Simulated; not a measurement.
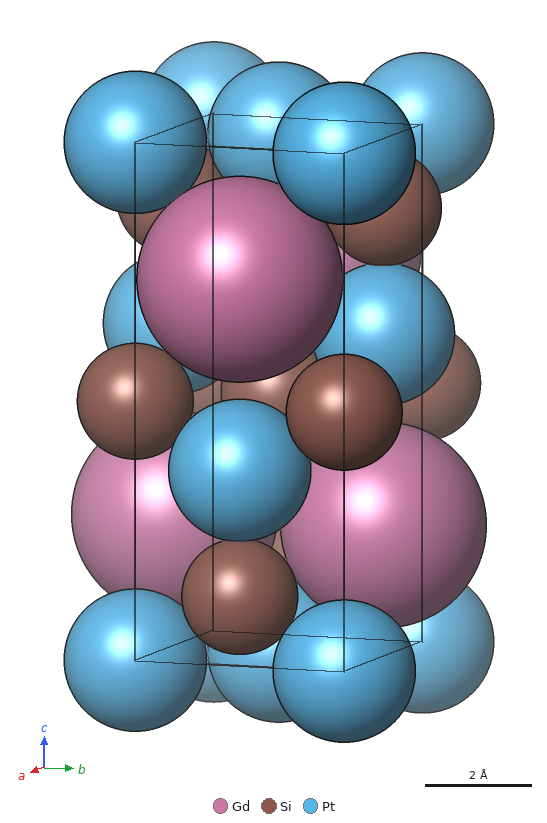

The figure gives a space-filling picture of the atoms, viewed slightly off an axis. The outline marks the conventional unit cell. Cell: a = 4.22 Å, b = 4.22 Å, c = 9.89 Å, α = 90.00°, β = 90.00°, γ = 90.00°.

The structure was taken from a structure as deposited in the Crystallography Open Database. Earlier steps of the study may have refined or changed the cell and positions. It was the input of a calculation with the program.

**Notes on the structure:**

Chemical formula GdSi2Pt2. Its lattice is primitive tetragonal, its space group P4/nmm (No. 129). The cell holds 10 atoms (2 Gd, 4 Si, 4 Pt), Z = 2.

The calculation used an electronic-structure code, DFT LDA, scalar-relativistic, plane waves, PAW, with wavefunction cutoff 420 eV, a 6×6×4 k-point mesh, Gaussian smearing of 0.05 eV, collinear spins.

**Which atoms carry magnetic moments in this run, and how do they order?**

The state reached is ferromagnetic. Sizes: Gd 6.9 μB; net moment 14.2 μB in the run's cell of 10 atoms.

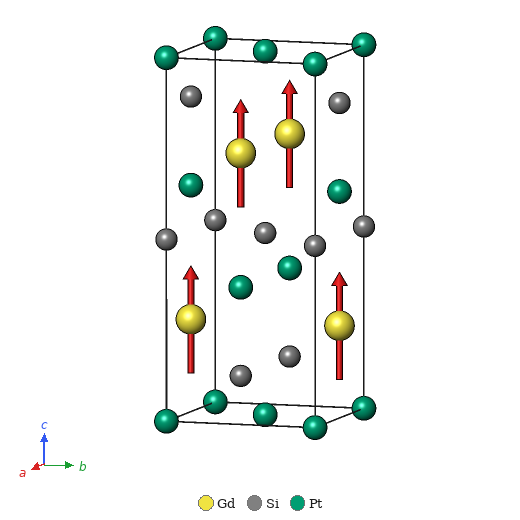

Site moments above 0.25 μB as arrows, small induced ones on non-metal atoms left out (red along the largest or up, blue against, purple across). The run's cell of 10 atoms is drawn.

**Is the electronic structure metallic or gapped?**

A metal: bands cross the Fermi level.

**Is the structure relaxed at this level of theory?**

No. The largest force is 0.14 eV/Å, on Si. The pressure is -8.4 GPa, so the cell would contract.

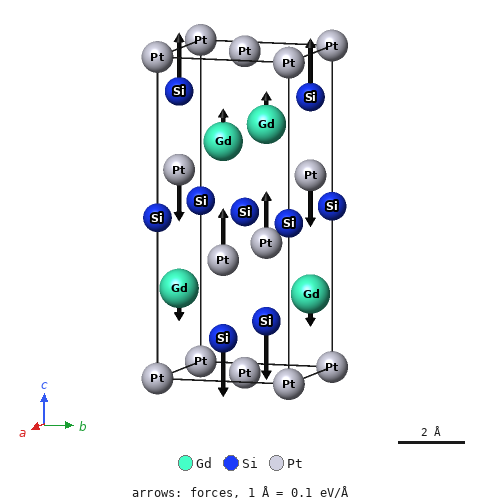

The forces as arrows. The run's cell of 10 atoms is drawn.

Run time: the LDA single point behind this (10 atoms in its input) took 22 s of wall time on 4 threads of Arm Neoverse V2, with a peak memory of 1 GiB. The command was `dft run input.yaml --threads 4 --pin off --max-ram 8192MiB --backend cpu --events-out ev --progress --plain --runs-dir out`. The host was shared, so the time is rough. The program was a development build.
